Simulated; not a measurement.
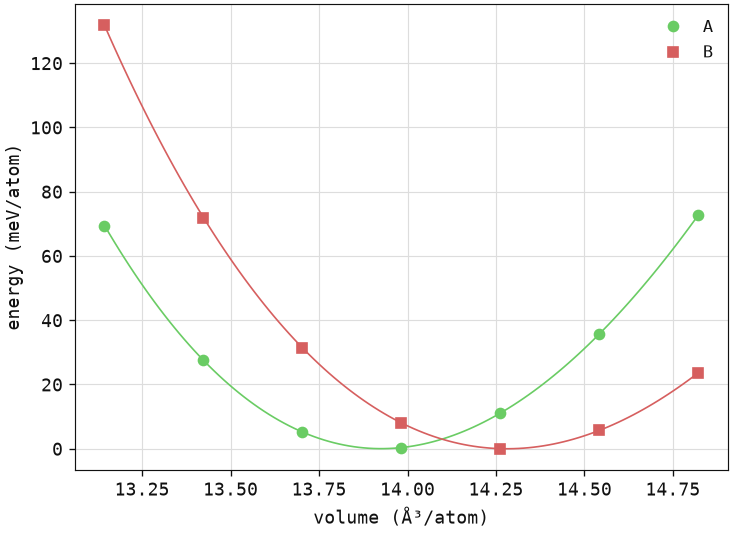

The figure compares two calculations of the energy against volume, each curve from its own zero. The first is for Os, space group P6_3/mmc (No. 194).

The cell holds 2 atoms.

How it was computed, with an electronic-structure code: plane-wave DFT, no spin polarisation; energies at scaled volumes of the given cell, shape and fractions fixed, counted from the fit's minimum, third-order Birch-Murnaghan fit. Level: PBE.

- k mesh: 11×11×6
- occupations: Fermi–Dirac
- smearing width: 0.05 eV
- potentials: built-in PAW
- wave cutoff: 420 eV
- density cutoff: 1680 eV

In the second, the level changes from PBE to BHLYP. The second calculation uses k mesh 6×6×3.

> Which of A and B is the second calculation, and what did the change do?

A. The equilibrium volume falls from 14.28 to 13.93 Å³/atom (−2.5 %) and the bulk modulus rises from 397 to 454 GPa (+14 %).

For PBE, limits of the calculation: the atomic fractions, and in a volume scan the shape, are frozen while scaling, which makes layered, chain and framework solids too stiff.

For BHLYP, limits of the calculation: coarse k mesh; the functional was run on potentials made for another functional; the atomic fractions, and in a volume scan the shape, are frozen while scaling, which makes layered, chain and framework solids too stiff.

V0 and the bulk modulus come from third-order Birch–Murnaghan fits.

Wall-clock times with 2 atoms in the input: PBE single point (7 runs), 0.83 to 3.2 s each; PBE equation of state, 9.8 s; BHLYP single point (7 runs), 17 to 18 s each; BHLYP equation of state, 2.1 min. They ran on 2 threads of Arm Neoverse V1 or Intel Xeon at 2.6 GHz (Ice Lake). This isn't a like-for-like benchmark. The hosts were shared, so the times are rough. The program was a development build.
